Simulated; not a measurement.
```
Al O
1.0
     4.61378    0.00000    0.00000
     0.00000    9.56328    0.00000
     0.00000    0.00000    3.11986
Al O
4 6
Direct
  0.98298 0.82457 0.00000
  0.01702 0.17543 0.00000
  0.48298 0.67543 0.50000
  0.51702 0.32457 0.50000
  0.50000 0.50000 0.50000
  0.12364 0.75305 0.50000
  0.37636 0.25305 0.00000
  0.62364 0.74695 0.00000
  0.00000 0.00000 0.00000
  0.87636 0.24695 0.50000
```

Space group Pnnm; a cell that goes back to a database of computed crystals (as listed there, or changed since), not necessarily the ambient phase; computed pressure about −4 GPa in this cell.

Computed with Kohn-Sham DFT of a periodic cell, r2SCAN, built-in PAW.

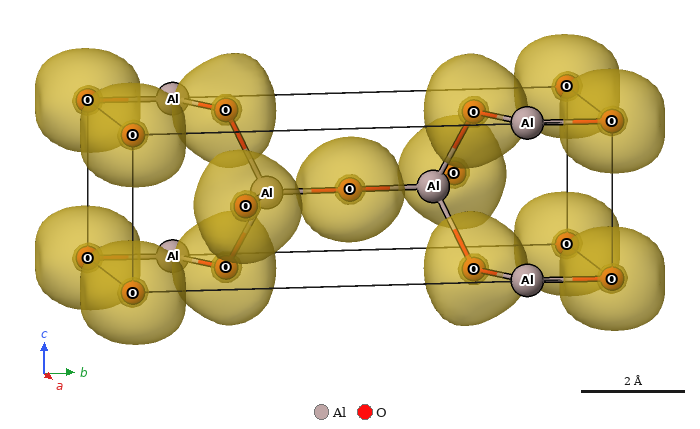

Al$_{2}$O$_{3}$. Isosurface of the ELF at 0.6 (yellow), seen slightly off an axis. Core shells and regions of very low density are left out. Sticks mark near contacts.

> Where are the electrons localised?

At this value the surface marks out six regions on O in which the atom's valence shell and bonds are merged, counted in one cell of 10 atoms. Any copies at cell faces, edges or corners count once. Along the contacts the grid gives the following. Al–O (1.68 Å): the ELF peaks at about 0.85 in the valence shell of O, 0.7 Å from its nucleus, and is about 0.80 at the midpoint. Al–O (1.82 Å): the ELF peaks at about 0.85 in the valence shell of O, 0.7 Å from its nucleus, and is about 0.85 at the midpoint.

> Does the calculation give a band gap?

It is gapped, with a Kohn–Sham gap of 4.1 eV on the k-point mesh, an upper bound to the gap of this method.

Timing: the r2SCAN band structure behind this (10 atoms in its input) took 51 s of wall time on 4 threads of AMD EPYC 7571, with a peak memory of 1.1 GiB. The command was `dft run input.yaml --threads 4 --pin off --max-ram 11264MiB --backend cpu --events-out ev --progress --plain --runs-dir out`. The host was shared, and the program was a development build.
